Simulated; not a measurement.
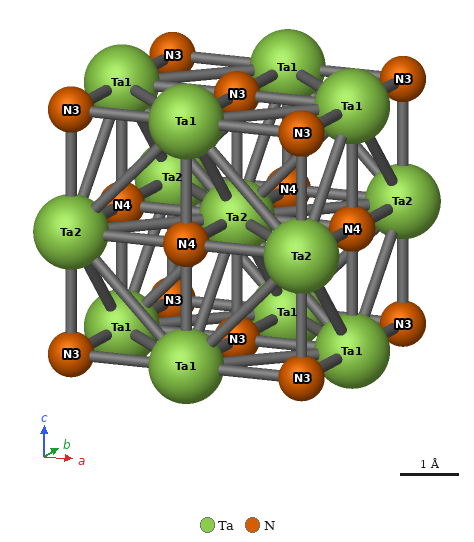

**Figure 1.** The structure (ball-and-stick view of the cell 2 times as large as that of the calculation, set on its symmetry axes, seen slightly off an axis; atoms are numbered from 1 in the order of the input). An atom can appear more than once, as a periodic image. Near neighbours in the periodic cell (some may lie outside the picture): Ta has 6 N at 2.20 Å and 12 Ta at 3.11 Å; N has 6 Ta at 2.20 Å.

## TaN: a changed input and its effect

System: TaN (Fm-3m, 4 atoms in the cell).
Method of the first run: DFT r2SCAN, scalar-relativistic, plane waves, PAW, no spin polarisation.

The structure derives from an entry of the Crystallography Open Database. Text and figures count atoms from 1; the logs count them from 0 in places.

## The input, the first run
```yaml
crystal:
  lattice:
    - [2.1982663156, 2.1982663156, 0.0]
    - [-2.1982663156, 2.1982663156, 0.0]
    - [0.0, 0.0, 4.3965326312]
  atoms:
    - { symbol: Ta, position: [0.5, 0.5, 0.0] }
    - { symbol: Ta, position: [0.0, 0.0, 0.5] }
    - { symbol: "N", position: [0.0, 0.0, 0.0] }
    - { symbol: "N", position: [0.5, 0.5, 0.5] }
basis:
  ecutwfc: 500
kpoints:
  mp_grid: { grid: [16, 16, 12] }
hamiltonian:
  xc: r2scan
scf:
  occupations: { method: gaussian, width: 0.1 }
output:
  forces: true
  stress: true
  eigenvalues: true
```

Launched with:
```bash
dft run input.yaml --threads 1 --pin off --max-ram 2560MiB --backend cpu --events-out ev --progress --plain --runs-dir out
```

Hardware: 1 thread of Intel Xeon (Granite Rapids), 16 GiB of memory available, shared host.

## Output, shortened to warnings, some set-up lines, iterations and results (the first run)
```
Basis set: ecut = 500 eV, 1061 PW (Γ), exchange–correlation on 96×96×144 points (64 copies of the dense FFT grid, shifted against one another)
Symmetry: 32 space group operations
k-points: 315 of 3072
Initial density: superposition of atomic densities (neutral atoms: chi_scale 0, normalization atom), corrected by the library's trained network
[...]
SCF iter   1: F=—  HF=-20661.965709 eV  |F-HF|=—  |Δ(HF+E_count)|=         —  Δρ=7.30e-3  dr2=7.29e-3  dr2_τ=2.66e-1  ethr=1.77e-3  ⟨swp⟩=5.7  Hψ=68862  notcnv=0  defer=22
SCF iter   2: F=—  HF=-20662.108947 eV  |F-HF|=—  |Δ(HF+E_count)|=   1.43e-1  Δρ=6.27e-3  dr2=1.09e-2  dr2_τ=6.20e-4  ethr=2.03e-5  ⟨swp⟩=2.0  Hψ=17581  notcnv=0  defer=715
SCF iter   3: F=—  HF=-20662.109296 eV  |F-HF|=—  |Δ(HF+E_count)|=   3.49e-4  Δρ=3.94e-3  dr2=3.41e-3  dr2_τ=3.25e-4  ethr=2.03e-5  ⟨swp⟩=2.2  Hψ=9667  notcnv=0  defer=715
SCF iter   4: F=—  HF=-20662.110574 eV  |F-HF|=—  |Δ(HF+E_count)|=   1.28e-3  Δρ=1.33e-3  dr2=6.68e-4  dr2_τ=5.48e-5  ethr=9.46e-6  ⟨swp⟩=2.0  Hψ=10602  notcnv=0  defer=715
SCF iter   5: F=—  HF=-20662.110502 eV  |F-HF|=—  |Δ(HF+E_count)|=   7.12e-5  Δρ=3.47e-4  dr2=4.81e-5  dr2_τ=1.44e-6  ethr=1.86e-6  ⟨swp⟩=2.1  Hψ=9745  notcnv=0  defer=715
SCF iter   6: F=—  HF=-20662.110497 eV  |F-HF|=—  |Δ(HF+E_count)|=   5.06e-6  Δρ=4.39e-5  dr2=7.71e-7  dr2_τ=1.54e-8  ethr=1.34e-7  ⟨swp⟩=2.0  Hψ=10266  notcnv=0  defer=715
SCF iter   7: F=-20662.110498 eV  HF=-20662.110498 eV  |F-HF|=3.64e-11  |Δ(HF+E_count)|=   5.09e-7  Δρ=1.02e-5  dr2=4.27e-8  dr2_τ=3.50e-9  ethr=2.78e-10  ⟨swp⟩=8.4  Hψ=39723 …
SCF 1 converged in 7 iterations: F = -20662.110498 eV  dr2 = 4.27e-8
SCF converged after 7 iterations
Free energy (F): -20662.110498 eV
Harris-Foulkes:  -20662.110498 eV  (|F-HF|=3.64e-11)
Internal energy: -20662.100901 eV  (E = F + TS)
E sigma→0 (E₀):  -20662.105700 eV
Entropy (-TS):   -0.009597 eV (-2.399 meV/atom)
Fermi energy:    21.785231 eV
--- Per-component energies (eV) ---
  E_band       = -119.279271
  E_kinetic    = 1006.252793
  E_local      = -1167.481072  (includes V_loc(G=0)·N_el)
  E_nonlocal   = 119.404657
  E_hartree    = 394.744082
  E_xc         = -531.673046
  E_vxc        = -617.517724  (∫ρ·V_xc dr)
  E_paw        = -17104.596103  (= ΣΔE_a)
  E_vpaw       = -281.342235  (= ΣTr[D̂ρ^β])
  E_aug_tail   = 0.000165  (compensation charges beyond the density's cutoff)
  E_vtau       = 31.919298  (kinetic-family band-sum trace: ∫τ·v_τ [+ j·A + Jᵃ·Aᵃ] dr)
  E_ewald      = -3377.180687
  E_core_change = -1.571690  (= ΣΔE_core)
  E_smearing   = -0.009597  (= −TS)
  E_closure    = 0.000000  (closes the sum)
  Σ components = -20662.110498   (vs F -20662.110498, Δ=0.00e0)
--- Forces (eV/Å), atoms counted from 1 ---
  atom   1  Ta    -0.00000000    -0.00000000     0.00000000
  atom   2  Ta    -0.00000000     0.00000000    -0.00000000
  atom   3  N     -0.00000000    -0.00000000     0.00000000
  atom   4  N      0.00000000    -0.00000000    -0.00000000
  max |Σ_I F_I| component: 4.44e-30 eV/Å
--- Stress (GPa, compression-positive) ---
       -0.090727       0.000000       0.000000
        0.000000      -0.090727       0.000000
        0.000000       0.000000       0.101890
  P = ⅓ Tr σ = -0.0265 GPa (-0.265 kbar)
```

The input of the second run differs as follows (lines with − go, lines with + come):
```diff
-    - [2.1982663156, 2.1982663156, 0.0]
-    - [-2.1982663156, 2.1982663156, 0.0]
-    - [0.0, 0.0, 4.3965326312]
+    - [2.2312403103, 2.2312403103, 0.0]
+    - [-2.2312403103, 2.2312403103, 0.0]
+    - [0.0, 0.0, 4.4624806206]
```

What does this change do to the results?

With the same functional and potentials, the second run lies 22.5 meV per atom higher. The pressure goes from −0.03 to −14.25 GPa. The volume per atom goes from 10.62 to 11.11 Å³. The cell is scaled evenly with the atoms at fixed fractional positions, so −ΔP/Δ ln V estimates the bulk modulus midway between the two volumes: about 320 GPa. The SCF takes 9 iterations against 7. The plane waves at Γ go from 1061 to 1125.

## Output, shortened to warnings, some set-up lines, iterations and results (the second run)
```
Basis set: ecut = 500 eV, 1125 PW (Γ), exchange–correlation on 96×96×144 points (64 copies of the dense FFT grid, shifted against one another)
Symmetry: 32 space group operations
k-points: 315 of 3072
Initial density: superposition of atomic densities (neutral atoms: chi_scale 0, normalization atom), corrected by the library's trained network
[...]
SCF iter   1: F=—  HF=-20661.890817 eV  |F-HF|=—  |Δ(HF+E_count)|=         —  Δρ=7.56e-3  dr2=9.83e-3  dr2_τ=2.32e-1  ethr=1.77e-3  ⟨swp⟩=5.6  Hψ=68442  notcnv=0  defer=15
SCF iter   2: F=—  HF=-20662.018748 eV  |F-HF|=—  |Δ(HF+E_count)|=   1.28e-1  Δρ=6.29e-3  dr2=1.15e-2  dr2_τ=5.97e-4  ethr=2.73e-5  ⟨swp⟩=2.0  Hψ=17562  notcnv=0  defer=706
SCF iter   3: F=—  HF=-20662.019051 eV  |F-HF|=—  |Δ(HF+E_count)|=   3.03e-4  Δρ=4.49e-3  dr2=4.86e-3  dr2_τ=3.75e-4  ethr=2.73e-5  ⟨swp⟩=1.0  Hψ=7484  notcnv=0  defer=706
SCF iter   4: F=—  HF=-20662.020292 eV  |F-HF|=—  |Δ(HF+E_count)|=   1.24e-3  Δρ=1.55e-3  dr2=3.98e-4  dr2_τ=5.39e-5  ethr=1.35e-5  ⟨swp⟩=2.0  Hψ=10275  notcnv=0  defer=706
SCF iter   5: F=—  HF=-20662.020513 eV  |F-HF|=—  |Δ(HF+E_count)|=   2.21e-4  Δρ=6.74e-4  dr2=2.26e-4  dr2_τ=1.45e-5  ethr=1.11e-6  ⟨swp⟩=2.7  Hψ=12893  notcnv=0  defer=706
SCF iter   6: F=—  HF=-20662.020477 eV  |F-HF|=—  |Δ(HF+E_count)|=   3.64e-5  Δρ=1.89e-4  dr2=1.75e-5  dr2_τ=9.50e-7  ethr=6.27e-7  ⟨swp⟩=2.1  Hψ=9501  notcnv=0  defer=706
SCF iter   7: F=—  HF=-20662.020476 eV  |F-HF|=—  |Δ(HF+E_count)|=   9.20e-7  Δρ=4.22e-5  dr2=9.02e-7  dr2_τ=5.15e-8  ethr=4.85e-8  ⟨swp⟩=2.1  Hψ=9927  notcnv=0  defer=706
SCF iter   8: F=—  HF=-20662.020476 eV  |F-HF|=—  |Δ(HF+E_count)|=   2.12e-8  Δρ=1.96e-5  dr2=1.90e-7  dr2_τ=1.08e-8  ethr=2.51e-9  ⟨swp⟩=2.3  Hψ=10233  notcnv=0  defer=706
SCF iter   9: F=-20662.020476 eV  HF=-20662.020476 eV  |F-HF|=6.26e-9  |Δ(HF+E_count)|=   2.73e-9  Δρ=5.02e-6  dr2=1.24e-8  dr2_τ=6.76e-10  ethr=2.78e-10  ⟨swp⟩=9.5  Hψ=31056 …
SCF 1 converged in 9 iterations: F = -20662.020476 eV  dr2 = 1.24e-8
SCF converged after 9 iterations
Free energy (F): -20662.020476 eV
Harris-Foulkes:  -20662.020476 eV  (|F-HF|=6.26e-9)
Internal energy: -20662.010449 eV  (E = F + TS)
E sigma→0 (E₀):  -20662.015463 eV
Entropy (-TS):   -0.010027 eV (-2.507 meV/atom)
Fermi energy:    20.754875 eV
--- Per-component energies (eV) ---
  E_band       = -152.635146
  E_kinetic    = 999.609270
  E_local      = -1227.916351  (includes V_loc(G=0)·N_el)
  E_nonlocal   = 118.083311
  E_hartree    = 410.241034
  E_xc         = -529.653924
  E_vxc        = -614.661590  (∫ρ·V_xc dr)
  E_paw        = -17103.530654  (= ΣΔE_a)
  E_vpaw       = -280.036873  (= ΣTr[D̂ρ^β])
  E_aug_tail   = 0.000167  (compensation charges beyond the density's cutoff)
  E_vtau       = 31.803407  (kinetic-family band-sum trace: ∫τ·v_τ [+ j·A + Jᵃ·Aᵃ] dr)
  E_ewald      = -3327.271613
  E_core_change = -1.571690  (= ΣΔE_core)
  E_smearing   = -0.010027  (= −TS)
  E_closure    = -0.000000  (closes the sum)
  Σ components = -20662.020476   (vs F -20662.020476, Δ=0.00e0)
--- Forces (eV/Å), atoms counted from 1 ---
  atom   1  Ta    -0.00000000    -0.00000000     0.00000000
  atom   2  Ta     0.00000000     0.00000000    -0.00000000
  atom   3  N      0.00000000     0.00000000     0.00000000
  atom   4  N      0.00000000     0.00000000     0.00000000
  max |Σ_I F_I| component: 3.55e-30 eV/Å
--- Stress (GPa, compression-positive) ---
      -14.306054       0.000000       0.000000
        0.000000     -14.306054       0.000000
        0.000000       0.000000     -14.137281
  P = ⅓ Tr σ = -14.2498 GPa (-142.498 kbar)
```

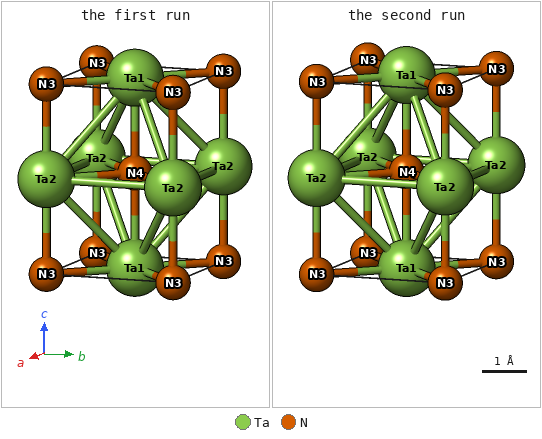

**Figure 2.** The two input geometries at one scale (ball-and-stick view of the cell of the calculation, seen slightly off an axis). No atom moves by more than 0.005 Å relative to the cell. The volume changes by +4.6 %, with a = b 3.109 → 3.155 Å (+1.5 %), c 4.397 → 4.462 Å (+1.5 %). Among the contacts that change: Ta1–Ta1 3.109 → 3.155 Å, Ta1–N3 2.198 → 2.231 Å.

## The two runs side by side

```tsv
quantity	the first run	the second run
outcome	converged	converged
free energy per atom (eV)	−5165.5276	−5165.5051
energy per atom, smearing taken to zero (eV)	−5165.5264	−5165.5039
gap on the mesh (eV)	0.00	0.00
pressure (GPa)	−0.03	−14.25
volume per atom (Å³)	10.62	11.11
largest force (eV/Å)	0.000	0.000
SCF iterations	7	9
irreducible k-points	315	315
plane waves at Γ	1061	1125
wall time (shared host)	20 s	21 s
```

For both runs: Spin–orbit coupling is left out, which matters for Ta. For the second run: The cell is under a tension of 14.2 GPa at this level, so it is not at its volume of zero pressure.
